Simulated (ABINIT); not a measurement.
Band-structure run of AlN (part 4 of 4)

AlN (P6₃mc, 4 atoms in the cell); Kohn-Sham DFT of a periodic cell, PBEsol, JTH PAW PBE v2.0, no spin polarisation (ABINIT 10.8.3); cutoff 680.28 eV, 10×10×6 k-mesh, fermi-dirac of 0.05 eV. The structure derives from an entry of the Crystallography Open Database.

Geometry of the input (Å; fractional positions):
```
3.1130  0.0000  0.0000
-1.5565  2.6959  0.0000
0.0000  0.0000  4.9810
Al 0.6667  0.3333  0.5000
Al 0.3333  0.6667  0.0000
N  0.6667  0.3333  0.8800
N  0.3333  0.6667  0.3800
```

**Output, continued**
```
--- !ResultsGS
iteration_state: {dtset: 2, }
comment   : Summary of ground state results
lattice_vectors:
- [  5.8827174,   0.0000000,   0.0000000, ]
- [ -2.9413587,   5.0945827,   0.0000000, ]
- [  0.0000000,   0.0000000,   9.4127258, ]
lattice_lengths: [   5.88272,    5.88272,    9.41273, ]
lattice_angles: [ 90.000,  90.000, 120.000, ] # degrees, (23, 13, 12)
lattice_volume:   2.8209931E+02
convergence: {deltae:  0.000E+00, res2:  0.000E+00, residm:  9.990E-13, diffor:  0.000E+00, }
etotal    :  -2.44024930E+01
entropy   :   0.00000000E+00
fermie    :   3.20764142E-01
cartesian_stress_tensor: null
pressure_GPa: null
xred      :
- [  6.6667E-01,   3.3333E-01,   5.0000E-01, Al]
- [  3.3333E-01,   6.6667E-01,   0.0000E+00, Al]
- [  6.6667E-01,   3.3333E-01,   8.8000E-01,  N]
- [  3.3333E-01,   6.6667E-01,   3.8000E-01,  N]
cartesian_forces: null
force_length_stats: {min: null, max: null, mean: null, }
...

 Integrated electronic density in atomic spheres:
 ------------------------------------------------
 Atom  Sphere_radius  Integrated_density
    1        1.90363          0.90384610
    2        1.90363          0.90384610
    3        1.20497          2.61577039
    4        1.20497          2.61577039

================================================================================

 ----iterations are completed or convergence reached----

 Mean square residual over all n,k,spin=   40.876E-14; max=  99.904E-14
 reduced coordinates (array xred) for    4 atoms
       0.666666666664      0.333333333328      0.500000000000
       0.333333333331      0.666666666661      0.000000000000
       0.666666666664      0.333333333328      0.880000000000
       0.333333333331      0.666666666661      0.380000000000

 cartesian coordinates (angstrom) at end:
    1      1.55650000000000     0.89864569399510     2.49050000000000
    2     -0.00000000000000     1.79729138800490     0.00000000000000
    3      1.55650000000000     0.89864569399510     4.38328000000000
    4     -0.00000000000000     1.79729138800490     1.89278000000000
 length scales=  5.882717429951  5.882717429951  9.412725833147 bohr
              =  3.113000000000  3.113000000000  4.981000000000 angstroms
 Eigenvalues (   eV  ) for nkpt=  56  k points:
 kpt#   1, nband= 16, wtk=  1.00000, kpt=  0.0000  0.0000  0.0000 (reduced coord)
  -8.01784   -5.82759    1.08353    6.30395    6.30395    6.96506    6.96506    7.14482
  11.26058   13.68454   17.63612   18.17202   18.17202   20.15452   20.18094   20.18094
 kpt#   2, nband= 16, wtk=  1.00000, kpt=  0.0556  0.0000  0.0000 (reduced coord)
  -7.97788   -5.80465    1.13081    6.11085    6.24839    6.76332    6.96060    7.12931
  11.46314   13.85890   17.47029   17.86644   18.28763   20.02716   20.21919   20.22903
 kpt#   3, nband= 16, wtk=  1.00000, kpt=  0.1111  0.0000  0.0000 (reduced coord)
  -7.85955   -5.73859    1.27158    5.58555    6.10174    6.27336    6.93750    7.07368
  11.95675   14.29810   16.97698   17.24104   18.62206   19.68957   20.03559   20.18386
 kpt#   4, nband= 16, wtk=  1.00000, kpt=  0.1667  0.0000  0.0000 (reduced coord)
  -7.66732   -5.63751    1.50263    4.85862    5.65652    5.90293    6.88471    6.97036
  12.54657   14.74779   16.19991   16.79819   19.11258   19.39003   19.40003   19.82168
 kpt#   5, nband= 16, wtk=  1.00000, kpt=  0.2222  0.0000  0.0000 (reduced coord)
  -7.40964   -5.51564    1.81794    4.06187    5.00504    5.68701    6.80533    6.80753
  13.06451   14.80056   15.39746   16.87656   18.82296   19.15603   19.21361   19.96927
 kpt#   6, nband= 16, wtk=  1.00000, kpt=  0.2778  0.0000  0.0000 (reduced coord)
  -7.10007   -5.39435    2.20726    3.29140    4.37539    5.48023    6.57218    6.71226
  13.32593   14.34108   14.97050   17.25510   18.56154   18.74918   19.13073   20.69503
 kpt#   7, nband= 16, wtk=  1.00000, kpt=  0.3333  0.0000  0.0000 (reduced coord)
  -6.75944   -5.30075    2.60820    2.66204    3.81448    5.30200    6.25924    6.62092
  13.24930   13.71744   15.00063   17.36230   18.39462   18.82182   19.14939   21.42574
 kpt#   8, nband= 16, wtk=  1.00000, kpt=  0.3889  0.0000  0.0000 (reduced coord)
  -6.42070   -5.26157    2.09235    3.11889    3.37365    5.16600    5.88458    6.54534
  13.03964   13.22639   15.12861   17.32667   18.13331   19.10885   19.41408   22.01976
 kpt#   9, nband= 16, wtk=  1.00000, kpt=  0.4444  0.0000  0.0000 (reduced coord)
  -6.13989   -5.28305    1.76197    3.06240    3.56372    5.08100    5.51457    6.49587
  12.87287   12.92415   15.20288   17.32619   17.97439   19.20938   19.75233   22.25854
 kpt#  10, nband= 16, wtk=  1.00000, kpt=  0.5000  0.0000  0.0000 (reduced coord)
  -6.01879   -5.31157    1.64932    2.96161    3.76249    5.05213    5.33244    6.47866
  12.81337   12.82183   15.22254   17.33588   17.92112   19.24985   19.87432   22.18452
 kpt#  11, nband= 16, wtk=  1.00000, kpt=  0.4667  0.0667  0.0000 (reduced coord)
  -5.99119   -5.30838    1.69232    2.99693    3.80431    4.86408    5.32258    6.31324
  12.78508   13.07747   15.34277   17.29912   17.85766   19.22727   19.90482   22.36186
 kpt#  12, nband= 16, wtk=  1.00000, kpt=  0.4333  0.1333  0.0000 (reduced coord)
  -5.91115   -5.30412    1.81665    3.09729    3.92818    4.39693    5.28309    5.88767
  12.63112   13.75171   15.68768   17.19343   17.79870   19.16149   19.95948   21.96474
 kpt#  13, nband= 16, wtk=  1.00000, kpt=  0.4000  0.2000  0.0000 (reduced coord)
  -5.78749   -5.31426    2.00330    3.24048    3.84698    4.13139    5.17826    5.36474
  12.36894   14.56535   16.13235   17.03857   17.92589   19.05349   20.00910   21.56238
 kpt#  14, nband= 16, wtk=  1.00000, kpt=  0.3667  0.2667  0.0000 (reduced coord)
  -5.63527   -5.36274    2.19469    3.36372    3.42386    4.40225    4.86459    5.03363
  12.12308   15.19254   16.49662   16.87769   18.25633   18.88468   20.06722   21.40267
 kpt#  15, nband= 16, wtk=  1.00000, kpt=  0.3333  0.3333  0.0000 (reduced coord)
  -5.47627   -5.47627    2.26988    3.34055    3.34055    4.68719    4.73137    4.73137
  12.02210   15.39793   16.72704   16.72704   18.61690   18.61690   20.12304   21.69075
 kpt#  16, nband= 16, wtk=  1.00000, kpt=  0.3030  0.3030  0.0000 (reduced coord)
  -5.65198   -5.34865    2.26233    3.18624    3.57578    4.36178    4.81559    5.06693
  12.11499   15.28928   16.52669   16.83884   18.31860   18.85385   19.97356   21.43246
 kpt#  17, nband= 16, wtk=  1.00000, kpt=  0.2727  0.2727  0.0000 (reduced coord)
  -5.89734   -5.25867    2.33917    3.05601    3.92267    3.95524    5.09641    5.42135
  12.39257   15.06496   16.23232   16.86729   18.04994   19.02449   19.53571   21.54305
 kpt#  18, nband= 16, wtk=  1.00000, kpt=  0.2424  0.2424  0.0000 (reduced coord)
  -6.19815   -5.22196    2.56521    3.05065    3.44749    4.39024    5.43626    5.77644
  12.83652   14.80703   15.89501   16.81325   17.87393   18.98258   19.25017   21.71054
 kpt#  19, nband= 16, wtk=  1.00000, kpt=  0.2121  0.2121  0.0000 (reduced coord)
  -6.53055   -5.24374    2.94248    2.96006    3.21599    4.83538    5.78639    6.11275
  13.41726   14.51144   15.61885   16.65652   17.82748   18.64703   19.39019   21.68942
 kpt#  20, nband= 16, wtk=  1.00000, kpt=  0.1818  0.1818  0.0000 (reduced coord)
  -6.86837   -5.31641    2.50648    3.45035    3.53293    5.25801    6.11600    6.41222
  14.10008   14.12250   15.52934   16.36170   17.93131   18.53541   19.53798   21.34815
 kpt#  21, nband= 16, wtk=  1.00000, kpt=  0.1515  0.1515  0.0000 (reduced coord)
  -7.18816   -5.42286    2.09465    3.99047    4.05957    5.63262    6.40340    6.66128
  13.62855   14.83780   15.68151   15.94519   18.19405   18.69039   19.65284   20.74629
 kpt#  22, nband= 16, wtk=  1.00000, kpt=  0.1212  0.1212  0.0000 (reduced coord)
  -7.47129   -5.54254    1.74175    4.54599    4.73324    5.94406    6.63493    6.85416
  13.06505   15.27514   15.76413   16.05761   18.61077   19.04376   19.60157   20.22778
 kpt#  23, nband= 16, wtk=  1.00000, kpt=  0.0909  0.0909  0.0000 (reduced coord)
  -7.70395   -5.65605    1.45834    5.14376    5.41608    6.19618    6.80439    6.99216
  12.47018   14.78607   16.43467   16.61540   19.06677   19.15603   19.51112   20.32654
 kpt#  24, nband= 16, wtk=  1.00000, kpt=  0.0606  0.0606  0.0000 (reduced coord)
  -7.87637   -5.74780    1.25151    5.70812    5.98594    6.44689    6.91092    7.08212
  11.89644   14.25096   17.06274   17.27954   18.58587   19.75428   19.83287   20.56396
 kpt#  25, nband= 16, wtk=  1.00000, kpt=  0.0303  0.0303  0.0000 (reduced coord)
  -7.98216   -5.80710    1.12574    6.13641    6.24694    6.78891    6.95784    7.13114
  11.44256   13.84099   17.48807   17.89542   18.27606   20.07345   20.12744   20.27624
 kpt#  26, nband= 16, wtk=  1.00000, kpt=  0.0000  0.0000  0.0000 (reduced coord)
  -8.01784   -5.82759    1.08353    6.30395    6.30395    6.96506    6.96506    7.14482
  11.26058   13.68454   17.63612   18.17202   18.17202   20.15452   20.18094   20.18094
 kpt#  27, nband= 16, wtk=  1.00000, kpt=  0.0000  0.0000  0.1000 (reduced coord)
  -7.97884   -5.90791    1.22331    6.31935    6.31935    6.90773    6.94804    6.94804
  11.45704   13.71123   17.56826   18.15563   18.15563   19.79011   20.02096   20.02096
 kpt#  28, nband= 16, wtk=  1.00000, kpt=  0.0000  0.0000  0.2000 (reduced coord)
  -7.86331   -6.12706    1.61933    6.30667    6.36391    6.36391    6.89872    6.89872
  11.93442   13.77463   17.39809   18.13414   18.13414   19.09717   19.64279   19.64279
 kpt#  29, nband= 16, wtk=  1.00000, kpt=  0.0000  0.0000  0.3000 (reduced coord)
  -7.67531   -6.43462    2.21707    5.51804    6.43413    6.43413    6.82267    6.82267
  12.51293   13.82037   17.22047   18.16020   18.16020   18.38601   19.20579   19.20579
 kpt#  30, nband= 16, wtk=  1.00000, kpt=  0.0000  0.0000  0.4000 (reduced coord)
  -7.42242   -6.77833    2.95662    4.65526    6.52393    6.52393    6.72829    6.72829
  13.06693   13.75677   17.16761   17.77515   18.27266   18.27266   18.80577   18.80577
 kpt#  31, nband= 16, wtk=  1.00000, kpt=  0.0000  0.0000  0.5000 (reduced coord)
  -7.11713   -7.11713    3.78500    3.78500    6.62515    6.62515    6.62515    6.62515
  13.50464   13.50464   17.34827   17.34827   18.48833   18.48833   18.48833   18.48833
 kpt#  32, nband= 16, wtk=  1.00000, kpt=  0.0556  0.0000  0.5000 (reduced coord)
  -7.08226   -7.08226    3.77720    3.77720    6.49867    6.49867    6.59200    6.59200
  13.61572   13.61572   17.07844   17.07844   18.58357   18.58357   18.62920   18.62920
 kpt#  33, nband= 16, wtk=  1.00000, kpt=  0.1111  0.0000  0.5000 (reduced coord)
  -6.97960   -6.97960    3.73538    3.73538    6.18187    6.18187    6.49854    6.49854
  13.85248   13.85248   16.61570   16.61570   18.78498   18.78498   18.85158   18.85158
 kpt#  34, nband= 16, wtk=  1.00000, kpt=  0.1667  0.0000  0.5000 (reduced coord)
  -6.81511   -6.81511    3.60199    3.60199    5.82625    5.82625    6.36107    6.36107
  13.95644   13.95644   16.35790   16.35790   18.79528   18.79528   19.23837   19.23837
 kpt#  35, nband= 16, wtk=  1.00000, kpt=  0.2222  0.0000  0.5000 (reduced coord)
  -6.59965   -6.59965    3.30695    3.30695    5.58877    5.58877    6.20085    6.20085
  13.73951   13.73951   16.43923   16.43923   18.71039   18.71039   19.65333   19.65333
 kpt#  36, nband= 16, wtk=  1.00000, kpt=  0.2778  0.0000  0.5000 (reduced coord)
  -6.35049   -6.35049    2.85867    2.85867    5.52336    5.52336    6.03941    6.03941
  13.33796   13.33796   16.60375   16.60375   18.65279   18.65279   19.98979   19.98979
 kpt#  37, nband= 16, wtk=  1.00000, kpt=  0.3333  0.0000  0.5000 (reduced coord)
  -6.09292   -6.09292    2.35733    2.35733    5.57349    5.57349    5.89522    5.89522
  12.93010   12.93010   16.60939   16.60939   18.69970   18.69970   20.18640   20.18640
 kpt#  38, nband= 16, wtk=  1.00000, kpt=  0.3889  0.0000  0.5000 (reduced coord)
  -5.86167   -5.86167    1.91126    1.91126    5.66442    5.66442    5.78249    5.78249
  12.60139   12.60139   16.48127   16.48127   18.79073   18.79073   20.26505   20.26505
 kpt#  39, nband= 16, wtk=  1.00000, kpt=  0.4444  0.0000  0.5000 (reduced coord)
  -5.69779   -5.69779    1.60482    1.60482    5.71105    5.71105    5.74149    5.74149
  12.39121   12.39121   16.34818   16.34818   18.85301   18.85301   20.28371   20.28371
 kpt#  40, nband= 16, wtk=  1.00000, kpt=  0.5000  0.0000  0.5000 (reduced coord)
  -5.63805   -5.63805    1.49553    1.49553    5.68660    5.68660    5.77111    5.77111
  12.31906   12.31906   16.29498   16.29498   18.87283   18.87283   20.28518   20.28518
 kpt#  41, nband= 16, wtk=  1.00000, kpt=  0.4667  0.0667  0.5000 (reduced coord)
  -5.62141   -5.62141    1.54198    1.54198    5.28795    5.28795    6.00037    6.00037
  12.48751   12.48751   16.36172   16.36172   18.55560   18.55560   20.48253   20.48253
 kpt#  42, nband= 16, wtk=  1.00000, kpt=  0.4333  0.1333  0.5000 (reduced coord)
  -5.57552   -5.57552    1.67804    1.67804    4.69729    4.69729    6.15778    6.15778
  12.91621   12.91621   16.38422   16.38422   18.17301   18.17301   20.69774   20.69774
 kpt#  43, nband= 16, wtk=  1.00000, kpt=  0.4000  0.2000  0.5000 (reduced coord)
  -5.51285   -5.51285    1.89050    1.89050    4.05182    4.05182    6.26049    6.26049
  13.46360   13.46360   15.98017   15.98017   18.35585   18.35585   20.74400   20.74400
 kpt#  44, nband= 16, wtk=  1.00000, kpt=  0.3667  0.2667  0.5000 (reduced coord)
  -5.45445   -5.45445    2.13711    2.13711    3.49216    3.49216    6.32656    6.32656
  14.03142   14.03142   15.33453   15.33453   18.80395   18.80395   20.77488   20.77488
 kpt#  45, nband= 16, wtk=  1.00000, kpt=  0.3333  0.3333  0.5000 (reduced coord)
  -5.42833   -5.42833    2.27113    2.27113    3.24130    3.24130    6.35120    6.35120
  14.44101   14.44101   14.87314   14.87314   18.98292   18.98292   20.86038   20.86038
 kpt#  46, nband= 16, wtk=  1.00000, kpt=  0.3030  0.3030  0.5000 (reduced coord)
  -5.45697   -5.45697    2.19289    2.19289    3.42504    3.42504    6.32797    6.32797
  14.14002   14.14002   15.22923   15.22923   18.89405   18.89405   20.71283   20.71283
 kpt#  47, nband= 16, wtk=  1.00000, kpt=  0.2727  0.2727  0.5000 (reduced coord)
  -5.55116   -5.55116    2.12651    2.12651    3.81196    3.81196    6.25668    6.25668
  13.82438   13.82438   15.71124   15.71124   18.72306   18.72306   20.38892   20.38892
 kpt#  48, nband= 16, wtk=  1.00000, kpt=  0.2424  0.2424  0.5000 (reduced coord)
  -5.71223   -5.71223    2.19293    2.19293    4.26451    4.26451    6.14545    6.14545
  13.64131   13.64131   16.14296   16.14296   18.53514   18.53514   20.11469   20.11469
 kpt#  49, nband= 16, wtk=  1.00000, kpt=  0.2121  0.2121  0.5000 (reduced coord)
  -5.92646   -5.92646    2.40282    2.40282    4.72312    4.72312    6.01973    6.01973
  13.59516   13.59516   16.44938   16.44938   18.36579   18.36579   20.00363   20.00363
 kpt#  50, nband= 16, wtk=  1.00000, kpt=  0.1818  0.1818  0.5000 (reduced coord)
  -6.17064   -6.17064    2.72215    2.72215    5.13714    5.13714    5.92961    5.92961
  13.67108   13.67108   16.54472   16.54472   18.30999   18.30999   19.99502   19.99502
 kpt#  51, nband= 16, wtk=  1.00000, kpt=  0.1515  0.1515  0.5000 (reduced coord)
  -6.41943   -6.41943    3.08885    3.08885    5.44087    5.44087    5.96147    5.96147
  13.83318   13.83318   16.43371   16.43371   18.42320   18.42320   19.90156   19.90156
 kpt#  52, nband= 16, wtk=  1.00000, kpt=  0.1212  0.1212  0.5000 (reduced coord)
  -6.65044   -6.65044    3.41912    3.41912    5.64594    5.64594    6.14269    6.14269
  13.99586   13.99586   16.28856   16.28856   18.61335   18.61335   19.61111   19.61111
 kpt#  53, nband= 16, wtk=  1.00000, kpt=  0.0909  0.0909  0.5000 (reduced coord)
  -6.84619   -6.84619    3.63956    3.63956    5.90238    5.90238    6.34738    6.34738
  14.01327   14.01327   16.33404   16.33404   18.75399   18.75399   19.20646   19.20646
 kpt#  54, nband= 16, wtk=  1.00000, kpt=  0.0606  0.0606  0.5000 (reduced coord)
  -6.99414   -6.99414    3.74356    3.74356    6.22884    6.22884    6.50265    6.50265
  13.83298   13.83298   16.65706   16.65706   18.75262   18.75262   18.83621   18.83621
 kpt#  55, nband= 16, wtk=  1.00000, kpt=  0.0303  0.0303  0.5000 (reduced coord)
  -7.08600   -7.08600    3.77818    3.77818    6.51227    6.51227    6.59493    6.59493
  13.60467   13.60467   17.10287   17.10287   18.57335   18.57335   18.61803   18.61803
 kpt#  56, nband= 16, wtk=  1.00000, kpt=  0.0000  0.0000  0.5000 (reduced coord)
  -7.11713   -7.11713    3.78500    3.78500    6.62515    6.62515    6.62515    6.62515
  13.50464   13.50464   17.34827   17.34827   18.48833   18.48833   18.48833   18.48833

== END DATASET(S) ==============================================================
================================================================================

 -outvars: echo values of variables after computation  --------
            acell      5.8827174300E+00  5.8827174300E+00  9.4127258331E+00 Bohr
           etotal1    -2.4402492996E+01
            fcart1     9.1544265222E-29  5.2853106167E-29 -2.5830316406E-03
                      -9.1544265222E-29 -5.2853106167E-29 -2.5830316406E-03
                       3.6617706089E-28  2.1141242467E-28  2.5830316406E-03
                      -3.6617706089E-28 -2.1141242467E-28  2.5830316406E-03
            rprim      1.0000000000E+00  0.0000000000E+00  0.0000000000E+00
                      -5.0000000000E-01  8.6602540380E-01  0.0000000000E+00
                       0.0000000000E+00  0.0000000000E+00  1.0000000000E+00
           strten1    -2.3323217481E-05 -2.3323217472E-05 -7.4098291390E-05
                       0.0000000000E+00  0.0000000000E+00  0.0000000000E+00
           xangst      1.5565000000E+00  8.9864569400E-01  2.4905000000E+00
                      -1.5261540645E-16  1.7972913880E+00  0.0000000000E+00
                       1.5565000000E+00  8.9864569400E-01  4.3832800000E+00
                      -1.5261540645E-16  1.7972913880E+00  1.8927800000E+00
             xred      6.6666666666E-01  3.3333333333E-01  5.0000000000E-01
                       3.3333333333E-01  6.6666666666E-01  0.0000000000E+00
                       6.6666666666E-01  3.3333333333E-01  8.8000000000E-01
                       3.3333333333E-01  6.6666666666E-01  3.8000000000E-01
 Calculation completed.
```

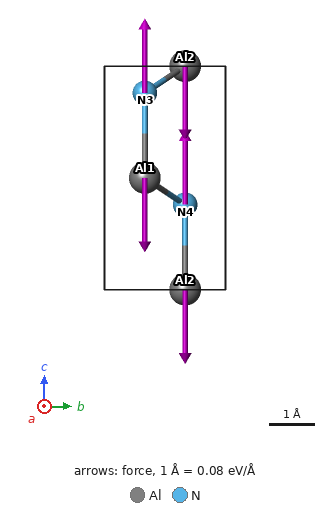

Forces on the atoms as pink arrows (ball-and-stick view of the cell of the calculation, along the a axis; atoms are numbered from 1 in the order of the input). The largest act on Al1, Al2 (0.13 eV/Å); N3, N4 (0.13 eV/Å). The geometry is not a stationary point of this energy.

Time and hardware: the PBEsol band structure behind this (4 atoms in its input) took 67 s (wall time) on one thread of Arm Neoverse V1. The command was `abinit run.abi > log 2>&1`. The host was shared with other jobs, which can slow a run.
